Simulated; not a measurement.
**NaNbO3: density, localisation and related maps**

Input

```
crystal:
  lattice:
    - [3.9761644712, 0.0, 0.0]
    - [0.0, 3.9761644712, 0.0]
    - [0.0, 0.0, 3.9761644712]
  atoms:
    - { symbol: Na, position: [0.0, 0.0, 0.0] }
    - { symbol: Nb, position: [0.5, 0.5, 0.5] }
    - { symbol: O, position: [0.5, 0.5, 0.0] }
    - { symbol: O, position: [0.0, 0.5, 0.5] }
    - { symbol: O, position: [0.5, 0.0, 0.5] }
basis:
  ecutwfc: 420
kpoints:
  mp_grid: { grid: [8, 8, 8] }
hamiltonian:
  xc: pbe
scf:
  occupations: { method: fixed }
output:
  forces: true
  stress: true
  eigenvalues: true
  write_density: true
  write_potential: true
  elf: true
  volumetric_format: npy
relax:
  adjacent_minimum: "off"
  f_tol: 0.001
  max_steps: 60
  cell: { stress_tol: 0.02, p_target: 7.0 }
```

Run with:

```sh
dft run input.yaml --threads 1 --pin off --max-ram 1228MiB --backend cpu --events-out ev --progress --plain --runs-dir out
```

Below, planes, directions and counts refer to the conventional cell (a = 3.93 Å, b = 3.93 Å, c = 3.93 Å, α = 90.00°, β = 90.00°, γ = 90.00°).

The fields are those of the relaxed geometry.

Space group Pm-3m; computed pressure about 7 GPa in this cell.

All numbers below come from DFT PBE, scalar-relativistic, plane waves, PAW.

The density is the valence pseudo-density of a PAW calculation; it isn't the true density close to the nuclei.

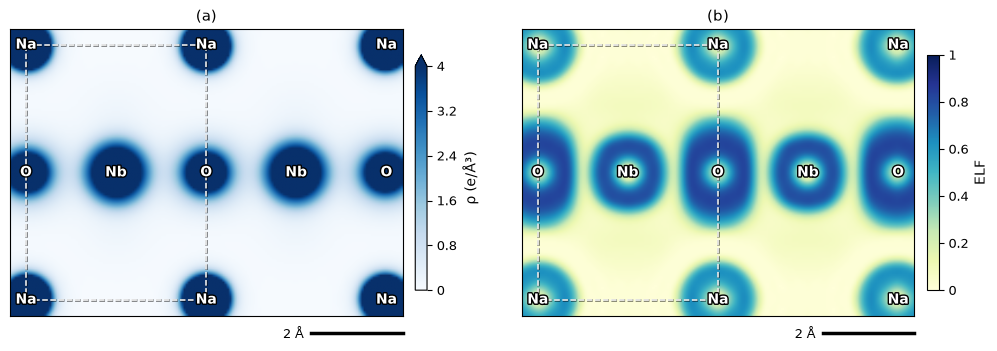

Figure 1. (a) valence pseudo-density; (b) ELF on the (11̄0) plane of the conventional cell.

**What do the fields say about this system?**

- Atoms in the plane: Na, Nb and O.
- Nb–O (1.96 Å): ρ at the midpoint is about 0.93 e/Å³; the ELF peaks at about 0.85 in the valence shell of O, 0.6 Å from its nucleus, and drops to about 0.25 between the two atoms; no localised pair shows between them.
- Na–O (2.78 Å): ρ at the midpoint is about 0.07 e/Å³, with its minimum of 0.05 e/Å³ about 1.2 Å from Na; the ELF is about 0.10 at the midpoint (an ionic contact with no shared pair).
- Between the atoms the lowest density in this plane is 0.02 e/Å³.
- The features right at Na and Nb lie inside the PAW spheres, where the map follows smoothed inner orbitals and isn't to be read closely.

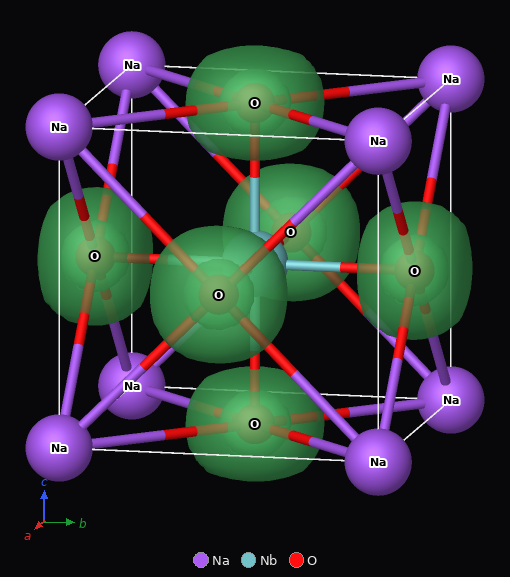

Figure 2. Isosurface of the electron localisation function at 0.75 (green), seen slightly off an axis. Only the valence region is drawn (cores and ρ < 0.01 e/Å³ removed). Sticks mark near contacts.

**What do the ELF domains correspond to?**

The ELF exceeds this value in three regions wrapped around O (the valence shell of each), counted in one cell of 5 atoms. Regions shared between cells count once.

**Does the calculation make it a metal, or give it a gap?**

It is gapped, with a Kohn–Sham gap of 1.7 eV on the k-point mesh (the band edges may lie off the mesh, which would make the gap smaller).

The PBE cell relaxation behind this (5 atoms in its input) took 48 s of wall time on one thread of Arm Neoverse N1. The host was shared with other jobs. The program was a development build.
